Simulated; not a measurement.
# Single-point calculation of Zr9NbO20 (charge −4) (part 1 of 2)

The run: single-point calculation of Zr9NbO20 (defect cell, 30 atoms in the cell, total charge −4). Method and program: DFT, PBE, plane waves, PAW, no spin polarisation.

The structure derives from a Materials Project entry. Some settings of this run were made unusual or wrong on purpose. Figures and captions count atoms from 1; the log counts them from 0 in places.

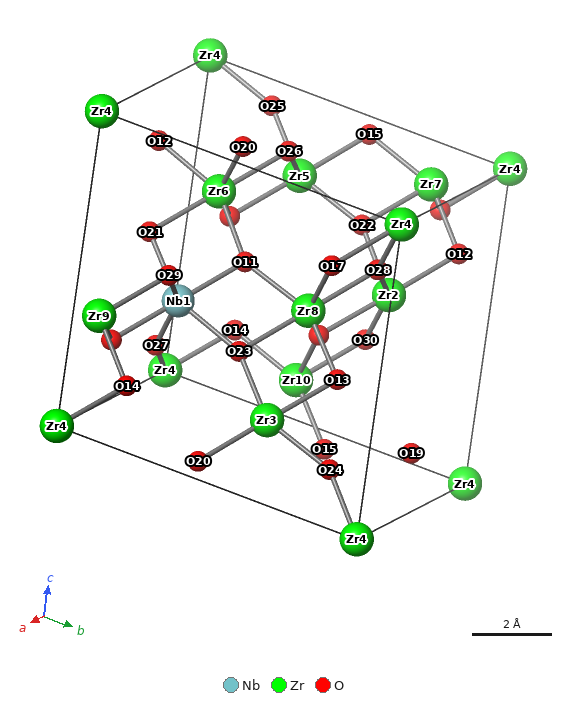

The structure as given in the input (ball-and-stick view of the cell of the calculation, seen slightly off an axis; atoms are numbered from 1 in the order of the input). An atom can appear more than once, as a periodic image.

Outcome

| quantity | value |
| --- | --- |
| outcome | converged |
| electrons treated | 245 |
| free energy | −53559.5076 eV |
| Fermi energy | 11.780 eV |
| gap on the k-point mesh | none (metallic) |
| largest force (length of the vector) | 0.766 eV/Å |
| hardware | 4 threads of Arm Neoverse V1, 24 GiB of memory available, shared host |
| wall time | 25 s (CPU time 96 s) |
| peak memory | 1.5 GiB |

Diagnosis

This input holds a deliberate fault: a charge that the system can't hold (`total_charge`). So large a charge makes the cell unphysical, and its energy depends on the uniform background. The run converged all the same; its numbers are those of the faulty input and shouldn't be used. The cell is charged and computed with a neutralising background, so its energy and pressure depend on the cell and aren't those of a real crystal.

Input file
```yaml
crystal:
  lattice:
    - [2.0155992976, 6.0467978929, 5.3802048105]
    - [6.0467978929, -2.0155992976, -5.3802048105]
    - [-6.0467978929, 2.0155992976, -5.3802048105]
  atoms:
    - { symbol: Nb, position: [0.5994840451, 0.1999201159, 0.3994808139] }
    - { symbol: Zr, position: [0.401115391, 0.801319774, 0.5992873063] }
    - { symbol: Zr, position: [0.7975858741, 0.5980232826, 0.1990597085] }
    - { symbol: Zr, position: [0.0009295699, 0.0001535875, 0.0013881756] }
    - { symbol: Zr, position: [0.1977983887, 0.4003093481, 0.7980714672] }
    - { symbol: Zr, position: [0.4986795512, 0.2474540676, 0.7468273962] }
    - { symbol: Zr, position: [0.2993213062, 0.8524800385, 0.951277269] }
    - { symbol: Zr, position: [0.6999330581, 0.6479904469, 0.5474851473] }
    - { symbol: Zr, position: [0.8993485122, 0.0518567124, 0.3519889573] }
    - { symbol: Zr, position: [0.0993058889, 0.4499285231, 0.1494373558] }
    - { symbol: O, position: [0.5992783543, 0.3934933645, 0.5930319722] }
    - { symbol: O, position: [0.4003263122, 0.0028344487, 0.8024959613] }
    - { symbol: O, position: [0.7983096253, 0.8020946752, 0.4014451748] }
    - { symbol: O, position: [-0.0019821125, 0.2015874963, 0.2008732093] }
    - { symbol: O, position: [0.2009032065, 0.6027595943, 0.0025717354] }
    - { symbol: O, position: [0.1994201294, 0.1977356167, 0.5964812049] }
    - { symbol: O, position: [0.9992289275, 0.7968779654, 0.7971735] }
    - { symbol: O, position: [0.3989699903, 0.596776315, 0.3978223071] }
    - { symbol: O, position: [0.5993791023, 1.0064601391, 0.2057088257] }
    - { symbol: O, position: [0.7995865838, 0.3984641867, 0.9967717341] }
    - { symbol: O, position: [0.4992743583, 0.0461456254, 0.5462127162] }
    - { symbol: O, position: [0.3007518013, 0.6521077278, 0.7506497427] }
    - { symbol: O, position: [0.6991390601, 0.4468662286, 0.3455904654] }
    - { symbol: O, position: [0.8980014247, 0.8498198686, 0.1503445694] }
    - { symbol: O, position: [0.0990911785, 0.2491403065, 0.9485366664] }
    - { symbol: O, position: [0.4983936708, 0.4491592484, 0.9470958231] }
    - { symbol: O, position: [0.2986332887, 0.0530288174, 0.1523590551] }
    - { symbol: O, position: [0.7003251707, 0.8486612069, 0.7495549217] }
    - { symbol: O, position: [0.9000518351, 0.2536686772, 0.553119353] }
    - { symbol: O, position: [0.0992910815, 0.6506394938, 0.3502032283] }
  host:
    lattice:
      - [-2.0155992976, 2.0155992976, 5.3802048105]
      - [2.0155992976, -2.0155992976, 5.3802048105]
      - [2.0155992976, 2.0155992976, -5.3802048105]
    atoms:
      - { symbol: Zr, position: [0.0, 0.0, 0.0] }
      - { symbol: Zr, position: [0.75, 0.25, 0.5] }
      - { symbol: O, position: [0.7988187035, 0.7988187035, 0.0] }
      - { symbol: O, position: [0.2011812965, 0.2011812965, 0.0] }
      - { symbol: O, position: [0.9511812965, 0.4511812965, 0.5] }
      - { symbol: O, position: [0.5488187035, 0.0488187035, 0.5] }
total_charge: -4
basis:
  ecutwfc: 420
  xc_grid: 2
kpoints:
  mp_grid: { grid: [2, 2, 2], shift: [0.5, 0.5, 0.5] }
hamiltonian:
  xc: pbe
scf:
  occupations: { method: gaussian, width: 0.01 }
  max_iter: 80
output:
  forces: true
  eigenvalues: true
```

Launched with:
```bash
dft run input.yaml --threads 4 --pin off --max-ram 10240MiB --backend cpu --events-out ev --progress --plain --runs-dir out
```

Output
```
Engine: dft, aarch64-unknown-linux-gnu
Pseudopotentials: kind: paw
Pseudopotential: Nb, paw, valence charge 13, recommended cutoff 420 eV (normal), Nb.paw
Pseudopotential: Zr, paw, valence charge 12, recommended cutoff 420 eV (normal), Zr.paw
Pseudopotential: O, paw, valence charge 6, recommended cutoff 420 eV (normal), O.paw
Functional definition: PBE
  parameter kappa = 0.804
  parameter beta = 0.06672455060314922
  exchange = pbe_x(kappa = kappa, mu = beta*pi^2/3)
  correlation = pbe_c(beta = beta)
Crystal: 30 atoms, lattice volume = 437.157 Å³
Basis set: ecut = 420 eV, 8469 PW (Γ), exchange–correlation on 120×120×120 points (8 copies of the dense FFT grid, shifted against one another)
Bands: 153, of which v1, the nominal top of the filled ones, is band 123 counted from 1 (122 counted from 0)
Symmetry: 1 space group operations
Space group: P1 (ITA 1), of the structure as read, at distance tolerance 7.6e-5 Å
k-points: 4 of 8 (time reversal used)
Non-local potential: Nb, projectors of the file, l = 0: 3, l = 1: 2, l = 2: 2, l = 3: 1
Non-local potential: Zr, projectors of the file, l = 0: 3, l = 1: 2, l = 2: 2, l = 3: 2
Non-local potential: O, projectors of the file, l = 0: 2, l = 1: 2, l = 2: 1
PAW form: soft (Blöchl's): semilocal exchange-correlation on the pseudo side does not see the compensation charge
PAW one-centre angular grid: Nb, 590 points (default); XC on 64 Gauss nodes
PAW one-centre angular grid: Zr, 590 points (default); XC on 64 Gauss nodes
PAW one-centre angular grid: O, 110 points (default); XC on 64 Gauss nodes
Initial density: superposition of atomic densities (neutral atoms scaled as one to the charged cell's electrons: chi_scale 0, normalization atom), corrected by the library's trained network
Initial wavefunctions: pseudopotential atomic-orbital guess
Functional: x = pbe(κ = 0.804, μ = 0.2195149727645171), c = pbe(β = 0.06672455060314922)
SCF iter   1: F=—  HF=-53563.244914 eV  |F-HF|=—  |Δ(HF+E_count)|=         —  Δρ=6.06e-2  dr2=4.04e1  ethr=1.77e-3  ⟨swp⟩=5.2  Hψ=2045  notcnv=0  defer=51
preconditioner: auto → LDOS  [metal: Δε(μ)=0.003 eV  Ē_g=10.809 eV  σ=0.010 eV  W_gap=0.14  n_scr=104 (ndim 8)  ℏωp=22.8 eV  f_vac=0.128  D(μ)=61.91/eV (n_scr^D=952)  β→1.0]
SCF iter   2: F=—  HF=-53560.946857 eV  |F-HF|=—  |Δ(HF+E_count)|=    2.30e0  Δρ=5.32e-2  dr2=1.49e1  ethr=1.77e-3  ⟨swp⟩=3.0  Hψ=1243  notcnv=0  defer=90
SCF iter   3: F=—  HF=-53560.100758 eV  |F-HF|=—  |Δ(HF+E_count)|=   8.46e-1  Δρ=3.53e-2  dr2=8.65e0  ethr=1.77e-3  ⟨swp⟩=2.0  Hψ=1226  notcnv=0  defer=90
SCF iter   4: F=—  HF=-53559.744645 eV  |F-HF|=—  |Δ(HF+E_count)|=   3.56e-1  Δρ=1.91e-2  dr2=1.20e0  ethr=1.77e-3  ⟨swp⟩=3.0  Hψ=1212  notcnv=0  defer=47
automatic band count: iteration 4 solves 142 bands in place of 153: the levels show a gap, and the empty bands left out lie too high to hold charge; the band table lists the bands solved (type scf.n_extra_bands for more)
SCF iter   5: F=—  HF=-53559.525665 eV  |F-HF|=—  |Δ(HF+E_count)|=   2.19e-1  Δρ=6.12e-3  dr2=2.24e-1  ethr=4.88e-4  ⟨swp⟩=2.0  Hψ=1140  notcnv=0  defer=48
SCF iter   6: F=—  HF=-53559.533374 eV  |F-HF|=—  |Δ(HF+E_count)|=   7.71e-3  Δρ=9.18e-3  dr2=4.78e-1  ethr=9.14e-5  ⟨swp⟩=5.0  Hψ=1654  notcnv=0  defer=90
automatic band count: iteration 6 solves 153 bands in place of 142: the levels no longer show a gap clear of their residuals, so the SCF keeps every band
SCF iter   7: F=—  HF=-53559.518265 eV  |F-HF|=—  |Δ(HF+E_count)|=   1.51e-2  Δρ=5.45e-3  dr2=2.25e-1  ethr=9.14e-5  ⟨swp⟩=1.8  Hψ=707  notcnv=0  defer=90
SCF iter   8: F=—  HF=-53559.510442 eV  |F-HF|=—  |Δ(HF+E_count)|=   7.82e-3  Δρ=3.21e-3  dr2=3.61e-2  ethr=9.14e-5  ⟨swp⟩=2.0  Hψ=554  notcnv=0  defer=90
SCF iter   9: F=—  HF=-53559.509591 eV  |F-HF|=—  |Δ(HF+E_count)|=   8.50e-4  Δρ=2.58e-3  dr2=2.99e-2  ethr=1.47e-5  ⟨swp⟩=2.5  Hψ=1044  notcnv=0  defer=90
SCF iter  10: F=—  HF=-53559.508158 eV  |F-HF|=—  |Δ(HF+E_count)|=   1.43e-3  Δρ=8.74e-4  dr2=9.28e-3  ethr=1.22e-5  ⟨swp⟩=2.0  Hψ=529  notcnv=0  defer=90
SCF iter  11: F=—  HF=-53559.507829 eV  |F-HF|=—  |Δ(HF+E_count)|=   3.29e-4  Δρ=6.91e-4  dr2=5.67e-3  ethr=3.79e-6  ⟨swp⟩=2.0  Hψ=534  notcnv=0  defer=90
SCF iter  12: F=—  HF=-53559.507504 eV  |F-HF|=—  |Δ(HF+E_count)|=   3.25e-4  Δρ=8.23e-4  dr2=3.51e-3  ethr=2.32e-6  ⟨swp⟩=2.0  Hψ=544  notcnv=0  defer=90
SCF iter  13: F=—  HF=-53559.507214 eV  |F-HF|=—  |Δ(HF+E_count)|=   2.90e-4  Δρ=2.93e-4  dr2=5.07e-4  ethr=1.43e-6  ⟨swp⟩=2.2  Hψ=545  notcnv=0  defer=90
SCF iter  14: F=—  HF=-53559.507167 eV  |F-HF|=—  |Δ(HF+E_count)|=   4.69e-5  Δρ=1.07e-4  dr2=1.30e-4  ethr=2.07e-7  ⟨swp⟩=2.0  Hψ=534  notcnv=0  defer=90
SCF iter  15: F=—  HF=-53559.507171 eV  |F-HF|=—  |Δ(HF+E_count)|=   4.15e-6  Δρ=1.16e-4  dr2=6.66e-5  ethr=5.29e-8  ⟨swp⟩=2.0  Hψ=534  notcnv=0  defer=90
SCF iter  16: F=—  HF=-53559.507628 eV  |F-HF|=—  |Δ(HF+E_count)|=   4.57e-4  Δρ=1.58e-4  dr2=8.96e-5  ethr=2.72e-8  ⟨swp⟩=2.0  Hψ=988  notcnv=0  defer=90
SCF iter  17: F=—  HF=-53559.507622 eV  |F-HF|=—  |Δ(HF+E_count)|=   6.28e-6  Δρ=4.39e-5  dr2=1.71e-5  ethr=2.72e-8  ⟨swp⟩=2.0  Hψ=894  notcnv=0  defer=90
SCF iter  18: F=—  HF=-53559.507621 eV  |F-HF|=—  |Δ(HF+E_count)|=   5.83e-7  Δρ=2.63e-5  dr2=6.80e-6  ethr=6.98e-9  ⟨swp⟩=2.0  Hψ=534  notcnv=0  defer=90
SCF iter  19: F=—  HF=-53559.507621 eV  |F-HF|=—  |Δ(HF+E_count)|=   2.79e-7  Δρ=2.48e-5  dr2=3.63e-6  ethr=2.78e-9  ⟨swp⟩=2.0  Hψ=534  notcnv=0  defer=90
SCF iter  20: F=—  HF=-53559.507621 eV  |F-HF|=—  |Δ(HF+E_count)|=   6.64e-9  Δρ=2.49e-5  dr2=3.06e-6  ethr=1.48e-9  ⟨swp⟩=2.0  Hψ=1014  notcnv=0  defer=90
SCF iter  21: F=—  HF=-53559.507621 eV  |F-HF|=—  |Δ(HF+E_count)|=   1.98e-7  Δρ=9.53e-6  dr2=1.18e-6  ethr=1.25e-9  ⟨swp⟩=2.0  Hψ=530  notcnv=0  defer=90
SCF iter  22: F=—  HF=-53559.507620 eV  |F-HF|=—  |Δ(HF+E_count)|=   6.22e-8  Δρ=7.80e-6  dr2=5.16e-7  ethr=4.83e-10  ⟨swp⟩=2.0  Hψ=534  notcnv=0  defer=90
SCF iter  23: F=—  HF=-53559.507620 eV  |F-HF|=—  |Δ(HF+E_count)|=   3.70e-8  Δρ=4.22e-6  dr2=1.62e-7  ethr=2.11e-10  ⟨swp⟩=2.0  Hψ=534  notcnv=0  defer=90
SCF iter  24: F=-53559.507620 eV  HF=-53559.507620 eV  |F-HF|=4.90e-8  |Δ(HF+E_count)|=   1.48e-8  Δρ=2.45e-6  dr2=6.10e-8  ethr=4.08e-11  ⟨swp⟩=11.8  Hψ=2917  notcnv=0
SCF 1 converged in 24 iterations: F = -53559.507620 eV  dr2 = 6.10e-8
  greatest PAW one-centre occupation: 0.998 electrons in one spin orbital (limit 2), on the Nb atom at site 0 (counted from 0), in its partial waves of l = 0
```

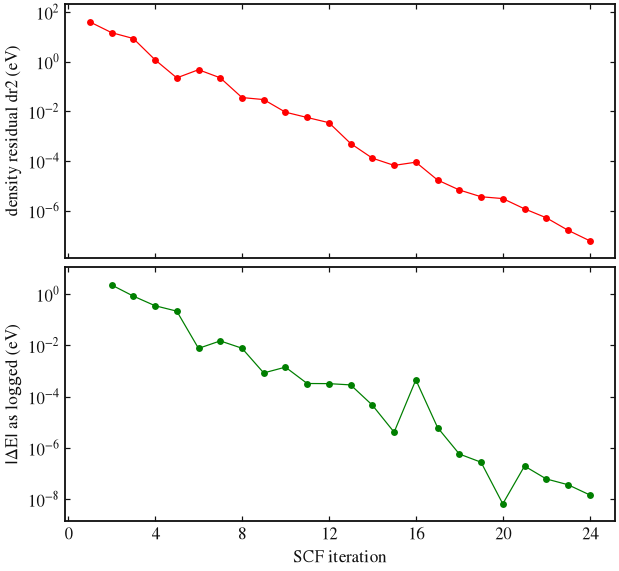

Convergence of the self-consistent field: density residual dr2 and size of the energy change against the SCF iteration. The residual comes down, with one marked jump up, by a factor of about 2, at step 6.

```
SCF converged after 24 iterations
Free energy (F): -53559.507620 eV
Harris-Foulkes:  -53559.507620 eV  (|F-HF|=4.90e-8)
Internal energy: -53559.503444 eV  (E = F + TS)
E sigma→0 (E₀):  -53559.505532 eV
Entropy (-TS):   -0.004176 eV (-0.139 meV/atom)
Fermi energy:    11.780243 eV
--- Per-component energies (eV) ---
  E_band       = -1614.728732
  E_kinetic    = 6997.834191
  E_local      = -16990.027717  (includes V_loc(G=0)·N_el)
  E_nonlocal   = 1782.191912
  E_hartree    = 6009.734018
  E_xc         = -3158.167108
  E_vxc        = -3881.607457  (∫ρ·V_xc dr)
  E_paw        = -32821.424979  (= ΣΔE_a)
  E_vpaw       = -1542.637325  (= ΣTr[D̂ρ^β])
  E_aug_tail   = 0.049903  (compensation charges beyond the density's cutoff)
  E_ewald      = -15379.693665
  E_smearing   = -0.004176  (= −TS)
  E_closure    = -0.000000  (closes the sum)
  E_deformation_potential = -64.898735  (in the stress; not in F)
  Σ components = -53559.507620   (vs F -53559.507620, Δ=0.00e0)
```
